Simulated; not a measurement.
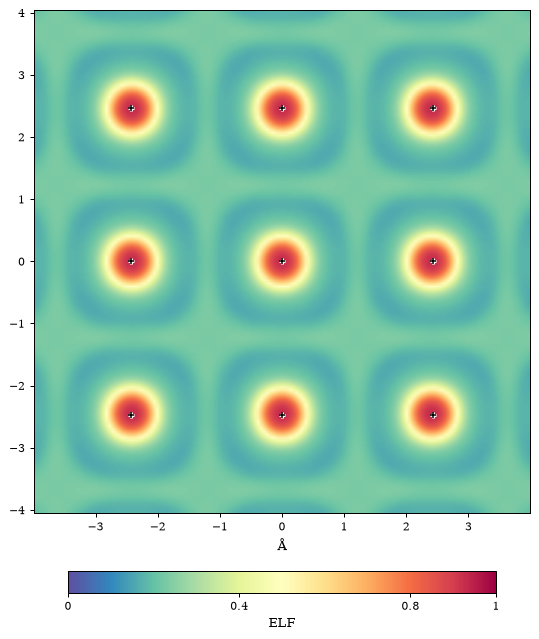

The electron localisation function on a plane through atoms (crosses mark nuclei in the plane).

These are results of an electronic-structure code, DFT PBEsol, scalar-relativistic, plane waves, PAW, not measurements.

Candidates:
A. TiO, a = 2.79 Å, b = 2.79 Å, c = 2.79 Å, α = 90.00°, β = 90.00°, γ = 120.00°. Space group P-6m2; computed without spin polarisation.
B. Cu, a = 2.43 Å, b = 7.92 Å, c = 2.47 Å, α = 90.00°, β = 90.00°, γ = 90.00°. Space group Cmcm; a cell that goes back to a database of computed crystals (as listed there, or changed since), not necessarily the ambient phase; computed without spin polarisation.
C. SiNi, a = 4.47 Å, b = 4.47 Å, c = 4.47 Å, α = 90.00°, β = 90.00°, γ = 90.00°. Space group P2₁3; computed without spin polarisation.

### Which candidate gave the map?

Candidate B: Cu on the (010) plane of the conventional cell, which holds Cu. Cu–Cu (2.43 Å): the ELF is about 0.20 at the midpoint: no shared electron pair shows on this line.

Wall time of the runs: PBEsol cell relaxation (8 atoms), 21 s on 2 threads; PBEsol single point (2 runs, 2 atoms), 10 to 58 s each on one thread. They ran on Intel Xeon 6975P-C (Granite Rapids). The times give a sense of scale, and aren't a controlled comparison. The hosts were shared, so the times are rough. The program was a development build.
